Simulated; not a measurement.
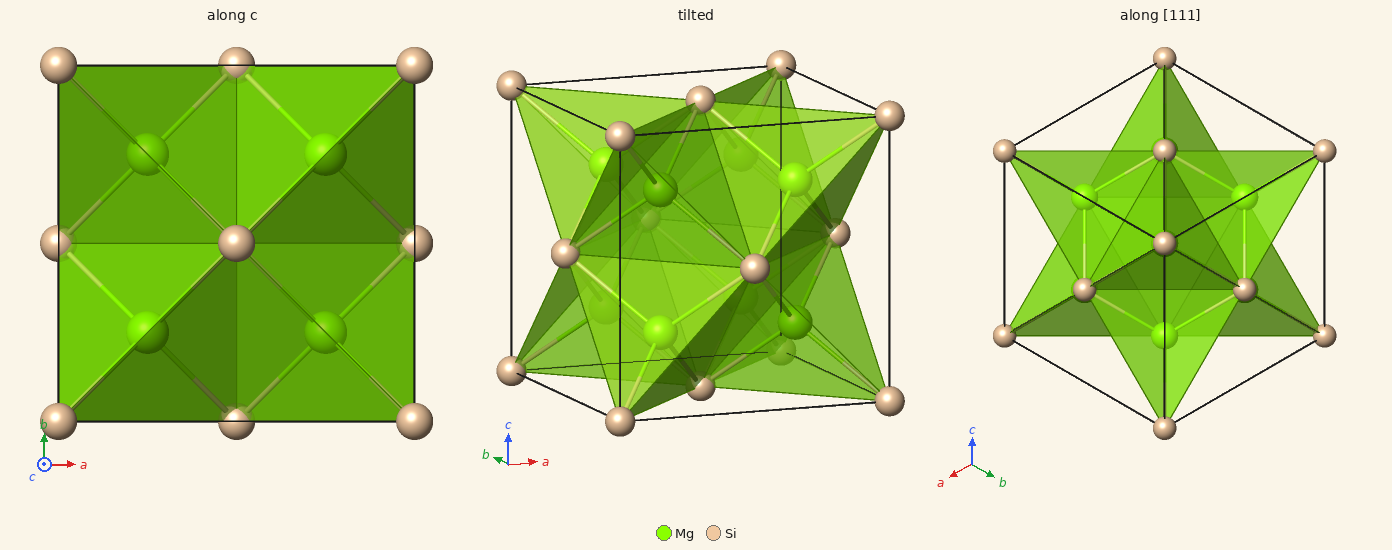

Figure: polyhedral view along the c axis, slightly off an axis and along [111]. One conventional unit cell is framed, with atoms on its boundary repeated. Cell: a = 6.304 Å, b = 6.304 Å, c = 6.304 Å, α = 90.00°, β = 90.00°, γ = 90.00°.

In words:

- Composition: Mg₂Si.
- Space group: Fm-3m (No. 225). Lattice: face-centred cubic.
- It adopts the structure known as antifluorite.
- The cell holds 12 atoms (8 Mg, 4 Si), Z = 4.
- The polyhedra are MgSi4 tetrahedra; they share corners and edges.
- Mg sits among four Si in a tetrahedral arrangement at about 2.7 Å. Si is surrounded by eight Mg in a cubic arrangement at about 2.7 Å.
- The bonds build a three-dimensional framework.

The initial geometry was a structure as deposited in the Crystallography Open Database. The cell was then strained or its atoms displaced on purpose. It was run through an electronic-structure code as a DFT input.

The run behind this (3 atoms in its input) took 1.5 s of wall time on one thread of Intel Xeon 6975P-C (Granite Rapids), with a peak memory of 0.36 GiB. The host was shared, so the time is rough. The program was a development build.
